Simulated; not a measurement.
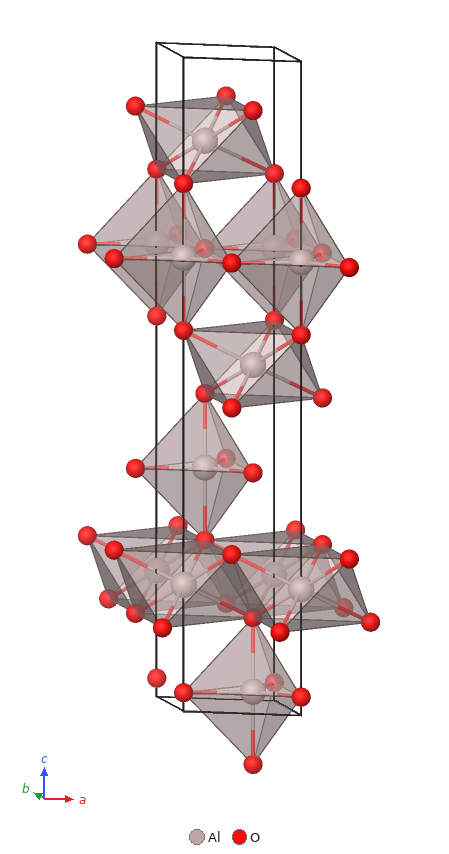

Shown here is a polyhedral view of the crystal, taken slightly off an axis. Thin lines show the conventional unit cell, with boundary atoms drawn in all their periodic places. Some neighbours outside the box are added.

Al2O3, space group R3m (No. 160), a = 3.24 Å, b = 3.24 Å, c = 17.34 Å, α = 90.00°, β = 90.00°, γ = 120.00°.

All computed values are from the program, DFT r2SCAN, scalar-relativistic, plane waves, PAW. Settings: a 500 eV plane-wave basis, k-points about 0.19 Å⁻¹ apart, Gaussian smearing of 0.05 eV, no spin polarisation.

> Metal or not?

An insulator at this level, with a gap of 3.46 eV on the k-mesh (the true edges may lie between mesh points, so the gap can be somewhat smaller).

> What is the computed pressure?

The computed pressure is -27.5 GPa (stretched: it would shrink). The stress isn't hydrostatic: its largest component is 34.8 GPa in size.

Its origin is a structure listed in the Materials Project. The cell was then strained or its atoms displaced on purpose. It went into a calculation with the program.

At this level of theory the run's own cell isn't at rest (stretched, at -27 GPa), so its distances can differ from those at equilibrium, the more so the softer the solid.

Timing: the r2SCAN single point behind this (5 atoms in its input) took 28 s on 2 threads of Intel Xeon Platinum 8259CL (Skylake/Cascade Lake), with a peak memory of 0.6 GiB. The command was `dft run input.yaml --threads 2 --pin off --max-ram 5120MiB --backend cpu --events-out ev --progress --plain --runs-dir out`. The host was shared, so the time is rough. The program was a development build.
